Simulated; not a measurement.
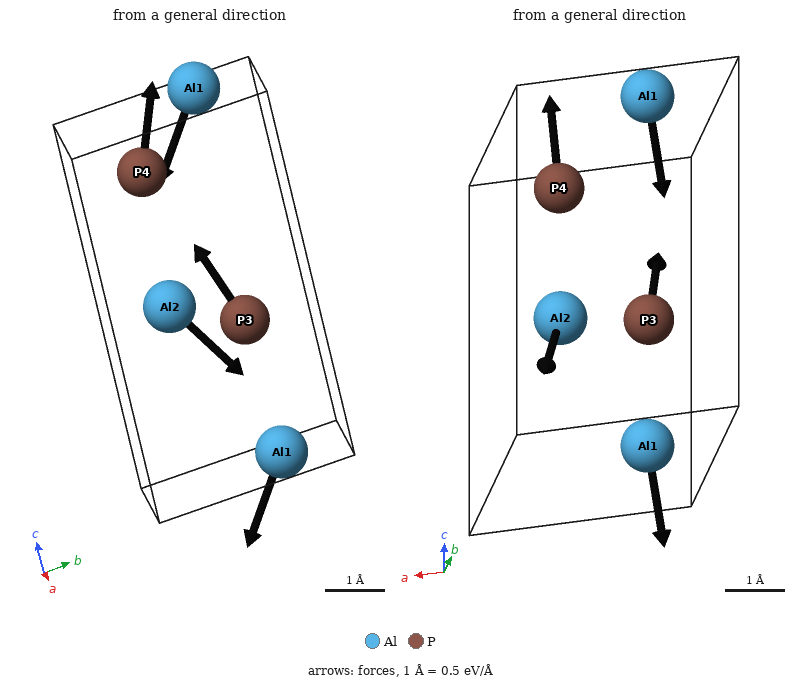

We look at a spheres-only model of the crystal from two general directions. The wireframe shows the simulation cell. The arrows are the computed forces on the atoms.

System: AlP. Level of theory and settings: DFT PBEsol, scalar-relativistic, plane waves, PAW, 420 eV cutoff, Brillouin-zone sampling on a 9×9×4 mesh, Gaussian smearing of 0.02 eV, no spin polarisation.

### Is this an equilibrium geometry?

No. The atoms still feel forces of up to about 0.67 eV/Å, far above a usual threshold of 0.01 to 0.03 eV/Å.

### State the average force for each kind of atom.

Mean magnitudes: about Al 0.67 eV/Å, P 0.6 eV/Å.

Provenance: a structure listed in the Materials Project. The cell was then strained or its atoms displaced on purpose. It went into a calculation with the program.

Run time: the PBEsol single point behind this (4 atoms in its input) took 19 s of wall time on one thread (processor not recorded). The program was a development build.
